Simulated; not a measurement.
System: TiO₂, space group P4_2/mnm (No. 136).

The given structure:
```
Ti O
1.0
     4.59400    0.00000    0.00000
     0.00000    4.59400    0.00000
     0.00000    0.00000    2.95900
Ti O
2 4
Direct
  0.00000 0.00000 0.00000
  0.50000 0.50000 0.50000
  0.30600 0.30600 0.00000
  0.19400 0.80600 0.50000
  0.69400 0.69400 0.00000
  0.80600 0.19400 0.50000
```

One of the inputs:
```
crystal:
  lattice:
    - [4.594, 0.0, 0.0]
    - [0.0, 4.594, 0.0]
    - [0.0, 0.0, 2.959]
  atoms:
    - { symbol: Ti, position: [0.0, 0.0, 0.0] }
    - { symbol: Ti, position: [0.5, 0.5, 0.5] }
    - { symbol: O, position: [0.306, 0.306, 0.0] }
    - { symbol: O, position: [0.194, 0.806, 0.5] }
    - { symbol: O, position: [0.694, 0.694, 0.0] }
    - { symbol: O, position: [0.806, 0.194, 0.5] }
kpoints:
  mp_grid: { grid: [7, 7, 10] }
  band_path:
    path:
      - [0.0, 0.0, 0.0]
      - [0.0, 0.5, 0.0]
      - [0.5, 0.5, 0.0]
      - [0.0, 0.0, 0.0]
      - [0.0, 0.0, 0.5]
      - [0.0, 0.5, 0.5]
      - [0.5, 0.5, 0.5]
      - [0.0, 0.0, 0.5]
      - [0.0, 0.5, 0.0]
    npoints: 14
scf:
  occupations: { method: fermi_dirac, width: 0.05 }
hamiltonian:
  xc: pbe
  pseudopotentials: { kind: all_electron, lapw: { basis_error: 0.0005 } }
output:
  forces: true
  stress: true
  eigenvalues: true
  populations: true
  dos: { projected: true, de: 0.2, e_range: [-14, 8] }
```

Command:
```bash
dft run input.yaml --threads 2 --pin off --max-ram 6144MiB --backend cpu --events-out ev --progress --plain --runs-dir out
```

How it was computed, with an electronic-structure code: periodic Kohn-Sham DFT of a crystal at fixed atoms, scaled to the stated factor times the given cell; pressure positive in compression, energy less spherical unpolarised free atoms. Level: PBE.

- method: all-electron LAPW
- relativity: scalar
- k mesh: 7×7×10
- occupations: Fermi–Dirac
- smearing width: 0.05 eV
- basis error target: 0.5 (meV/atom)
- nucleus: Gaussian

V(given) is 10.41 Å³/atom.

Describe the result: the energy less free atoms and pressure against V/V(given). The V/V(given) takes the values 0.96, 0.99, 1.00, 1.02, 1.06.

A third-order Birch–Murnaghan fit gives V0 = 10.65 Å³/atom, B0 = 226 GPa and B′ = 4.5. The energy less free atoms is −8.5593 eV/atom at V/V(given) 0.96 and −8.5820 eV/atom at 1.06; the lowest computed point is at V/V(given) 1.02 (−8.5912 eV/atom), and no other minimum shows. The pressure falls from 16.5 GPa at V/V(given) 0.96 to −7.5 GPa at 1.06, and changes sign near 1.02.

```json
{"V/V(given)": "0.96", "energy less free atoms (eV/atom)": "-8.5593", "pressure (GPa)": "16.5"}
{"V/V(given)": "0.99", "energy less free atoms (eV/atom)": "-8.5830", "pressure (GPa)": "8.0"}
{"V/V(given)": "1.00", "energy less free atoms (eV/atom)": "-8.5873", "pressure (GPa)": "5.4"}
{"V/V(given)": "1.02", "energy less free atoms (eV/atom)": "-8.5912", "pressure (GPa)": "0.7"}
{"V/V(given)": "1.06", "energy less free atoms (eV/atom)": "-8.5820", "pressure (GPa)": "-7.5"}
```

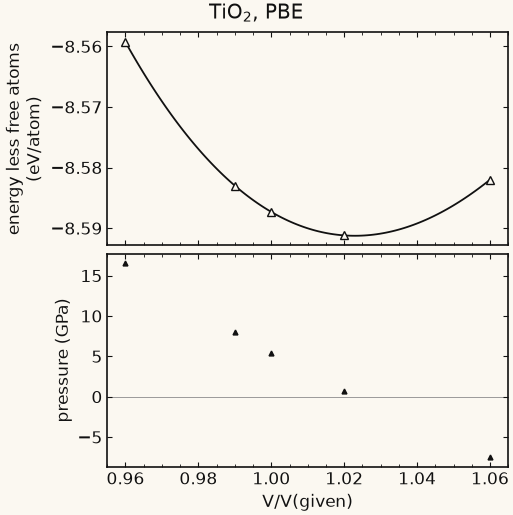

Caveats: shape and atomic fractions are frozen while scaling, which makes layered, chain and framework solids too stiff.

Time and hardware: 5 timed runs behind this (inputs of 6 atoms) took 36 to 57 s of wall time each (median 37 s), on 2 threads of Intel Xeon 6975P-C (Granite Rapids) or Intel Xeon Platinum 8488C (Sapphire Rapids). The hosts were shared, and the program was a development build.
